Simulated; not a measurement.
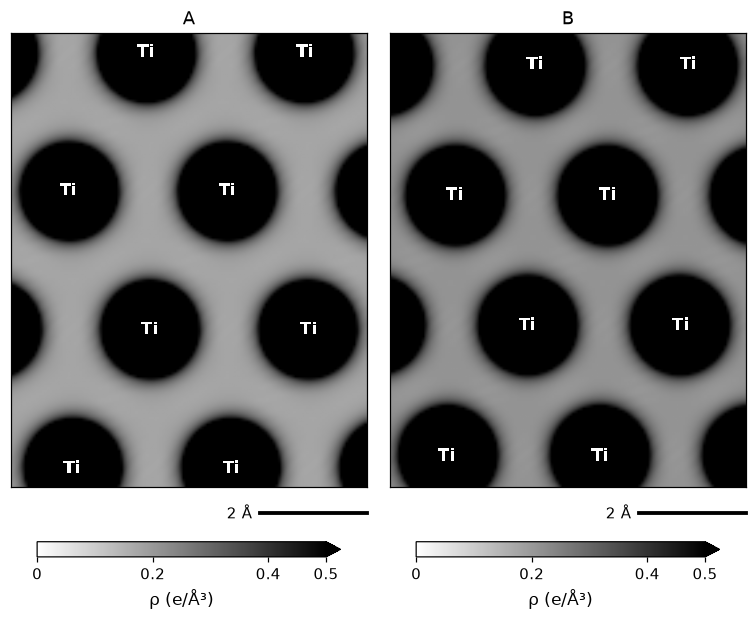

Ti. The valence electron density of two cells that differ in size and shape, on the (001) plane of each (indices in the axes of the calculation cell), at one length scale and on one colour scale: A has 18.9 Å³ an atom and B 16.3.

Space group I4/mmm; computed without spin polarisation.

Theory: DFT r2SCAN, scalar-relativistic, plane waves, PAW.

Core electrons are frozen (PAW), and the valence fields are smoothed inside the atomic spheres.

The larger cell:

```yaml
crystal:
  lattice:
    - [0.00000, 2.13150, 2.08075]
    - [2.13150, 0.00000, 2.08075]
    - [2.13150, 2.13150, 0.00000]
  atoms:
    - { symbol: Ti, position: [0.00000, 0.00000, 0.00000] }
```

The smaller cell: a = 2.872 Å, b = 2.872 Å, c = 2.799 Å, α = 60.83°, β = 60.83°, γ = 58.33°.

**What does the compression do to the bonding and the properties?**

From the larger cell to the smaller, the shortest Ti–Ti contact goes from 2.98 to 2.80 Å, and the density at its midpoint from 0.17 to 0.2 e/Å³; the pressure goes from −8 to 8 GPa.

Of two timed runs behind this (r2SCAN single point), the shorter took 35 s of wall time and the longer 38 s, on one thread of Intel Xeon at 2.5 GHz (Skylake/Cascade Lake). The hosts were shared, so the times are rough. The program was a development build.
